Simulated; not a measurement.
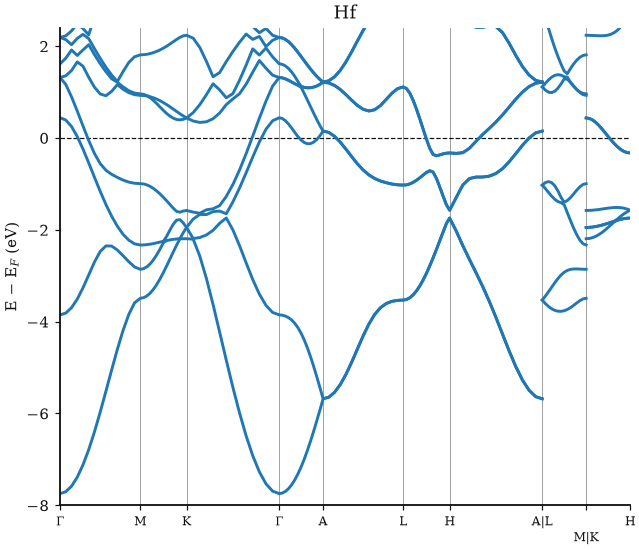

Describe the figure.

Band structure of hcp Hf, space group P6_3/mmc, 2 atoms in the cell (a = 3.197 Å, c = 5.058 Å (hexagonal axes)). Level of theory: r2SCAN, built-in PAW, no spin polarisation, no spin-orbit coupling, 10×10×5 k mesh, 500 eV cutoff, Fermi-Dirac smearing of 0.05 eV. Energies are counted from the Fermi level.

A metal: 4 bands cross the Fermi level along this path. Bands cross the Fermi level on Γ–M, K–Γ, Γ–A, A–L, L–H, H–A and K–H, and not on M–K and L–M. At L the nearest levels lie 1.03 eV below and 1.11 eV above the Fermi level.

Spin-orbit coupling is left out, which matters for Hf. The PAW data sets were made with another functional.

The r2SCAN band structure behind this (2 atoms in its input) took 15 s of wall time on 2 threads of Intel Xeon at 2.5 GHz (Skylake/Cascade Lake), with a peak memory of 0.49 GiB. The host was shared with other jobs. The program was a development build.
